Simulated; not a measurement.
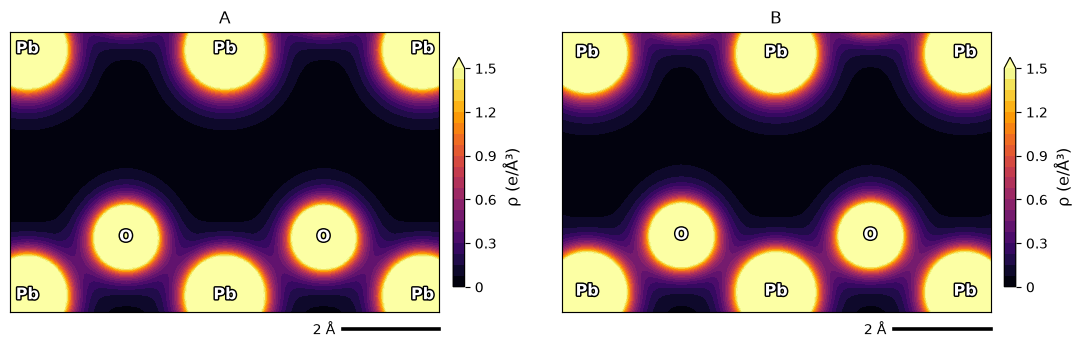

PbO. The valence charge density (pseudo) of two cells that differ in size and shape, on the (100) plane of each (indices in the axes of the calculation cell), at one length scale and on one colour scale: A has 21.4 Å³ an atom and B 19.0.

Space group P4/nmm.

Computed with DFT PBEsol, scalar-relativistic, plane waves, PAW.

Core electrons are frozen (PAW), and the valence fields are smoothed inside the atomic spheres.

The larger cell:

```
Pb O
1.0
     4.09363    0.00000    0.00000
     0.00000    4.09363    0.00000
     0.00000    0.00000    5.09733
Pb O
2 2
Direct
  0.00000 0.50000 0.23510
  0.50000 0.00000 0.76490
  0.00000 0.00000 0.00000
  0.50000 0.50000 0.00000
```

The smaller cell: a = 3.915 Å, b = 3.915 Å, c = 4.947 Å, α = 90.00°, β = 90.00°, γ = 90.00°.

> What does the compression do to the bonding and the properties?

From the larger cell to the smaller, the shortest Pb–O contact goes from 2.37 to 2.28 Å, and the density at its midpoint from 0.42 to 0.5 e/Å³; the pressure goes from −4.6 to 5 GPa; the Kohn–Sham gap goes from 1.3 eV to 1.1 eV.

Run times: of two timed runs behind this (PBEsol single point; inputs of 4 atoms), the shorter needed 9.9 s of wall time and the longer 11 s, on one thread of Arm Neoverse V1. Launch command: `dft run input.yaml --threads 1 --pin off --max-ram 2560MiB --backend cpu --events-out ev --progress --plain --runs-dir out`. The hosts were shared, and the program was a development build.
